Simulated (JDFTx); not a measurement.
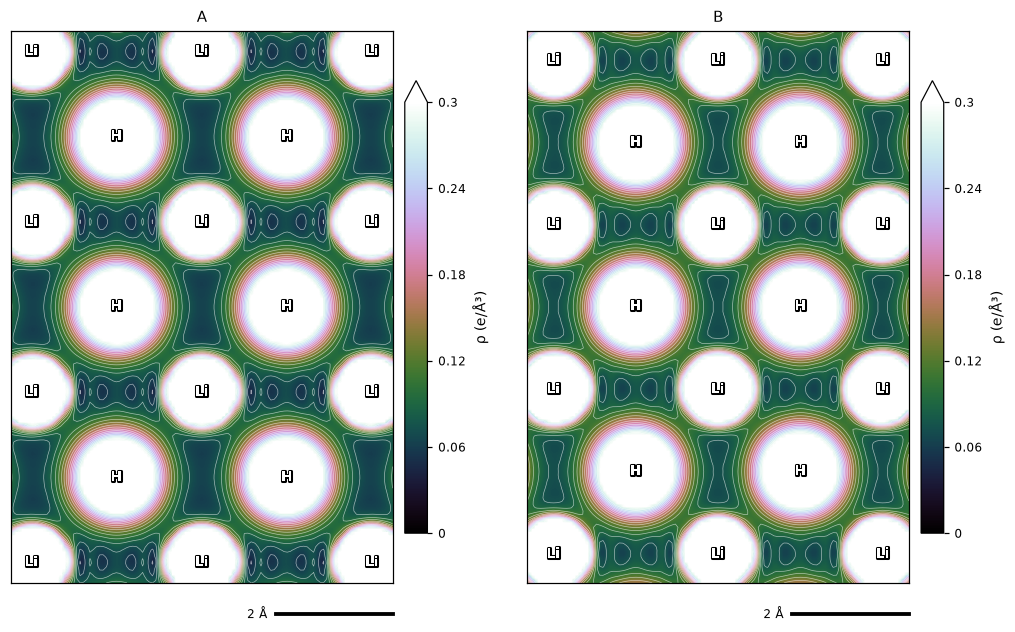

LiH. The valence pseudo-density of two cells that differ in size, on the (011) plane of each (indices in the axes of the calculation cell), at one length scale and on one colour scale; one has 7.9 and the other 8.8 Å³ an atom.

Space group Fm-3m.

Level of theory: Kohn-Sham DFT of a periodic cell, PBEsol, PseudoDojo-SR-PBEsol-0.4.1-standard (JDFTx 1.7.0 (patched build)).

The larger cell:

```yaml
crystal:
  lattice:
    - [0.00000, 2.06355, 2.06355]
    - [2.06355, 0.00000, 2.06355]
    - [2.06355, 2.06355, 0.00000]
  atoms:
    - { symbol: Li, position: [0.00000, 0.00000, 0.00000] }
    - { symbol: H, position: [0.50000, 0.50000, 0.50000] }
```

The smaller cell: a = 2.822 Å, b = 2.822 Å, c = 2.822 Å, α = 60.00°, β = 60.00°, γ = 60.00°.

Question: Which panel shows the smaller cell, and what does the compression change?

Answer: Panel B is the smaller cell, by 10 % in volume. From the larger cell to the smaller, the shortest Li–H contact goes from 2.06 to 2.00 Å, and the density at its midpoint from 0.11 to 0.13 e/Å³; the pressure goes from −3.4 to −0.3 GPa; the Kohn–Sham gap goes from 3.0 eV to 2.9 eV.

Two timed runs behind this (PBEsol equation of state; inputs of 2 atoms) needed 13 s of wall time each, on one thread of Arm Neoverse V2. Launch command: `jdftx -c 1 -i LiH.in -o LiH.out`. The hosts were shared, so the times are rough.
